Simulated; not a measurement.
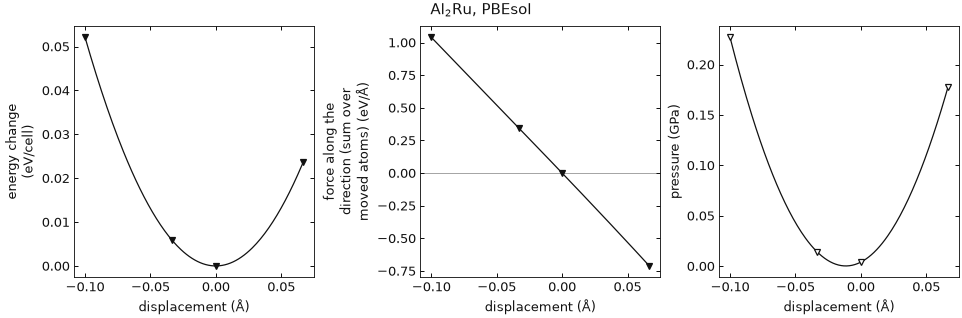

The figure shows the energy change, force along the direction (sum over moved atoms) and pressure against displacement for Al₂Ru, space group Fddd (No. 70).

Starting cell:
```
CELL_PARAMETERS angstrom
0.00000 3.98765 4.38508
2.35057 0.00000 4.38508
2.35057 3.98765 0.00000
ATOMIC_POSITIONS crystal
Al 0.07895 0.42105 0.07895
Al 0.42105 0.07895 0.42105
Al 0.17105 0.82895 0.17105
Al 0.82895 0.17105 0.82895
Ru 0.75000 0.75000 0.75000
Ru 0.50000 0.50000 0.50000
```

Method: one atom of a crystal moved along a line, all else fixed, by plane-wave density functional theory with PAW datasets, free energies less that of the undisturbed cell, pressure positive in compression; scalar-relativistic. Level: PBEsol, no spin polarisation.

```json
{"setting": "wave cutoff", "value": "420 eV"}
{"setting": "k mesh", "value": "10×10×10"}
{"setting": "occupations", "value": "Gaussian"}
{"setting": "smearing width", "value": "0.03 eV"}
{"setting": "k shift", "value": "(0, 0, 0) (mesh steps)"}
{"setting": "start", "value": "relaxed"}
{"setting": "moved atom", "value": "1"}
{"setting": "direction", "value": "(0.458, -0.2454, -0.8544) (Cartesian unit vector)"}
```

**Is the given structure stable along this path?**

Yes: the energy rises on both sides of the starting structure, which is therefore a minimum along this path.

**What does the force along the direction (sum over moved atoms) do across the range?**

It falls from 1.04 eV/Å at displacement −0.1000 Å to −0.71 eV/Å at 0.0667 Å, and changes sign near 0.000 Å.

The computed values:

```csv
displacement (Å),energy change (eV/cell),force along the direction (sum over moved atoms) (eV/Å),pressure (GPa)
-0.1000,0.0521,1.04,0.227
-0.0333,0.0058,0.35,0.014
0.0000,0.0000,0.00,0.004
0.0667,0.0236,-0.71,0.178
```

Timing: 4 of the runs behind this (PBEsol single point; inputs of 6 atoms) needed 17 to 91 s of wall time each, on one thread of Arm Neoverse V2. Launch command: `dft run input.yaml --threads 1 --pin off --max-ram 2560MiB --backend cpu --events-out ev --progress --plain --runs-dir out`. The hosts were shared, and the program was a development build.
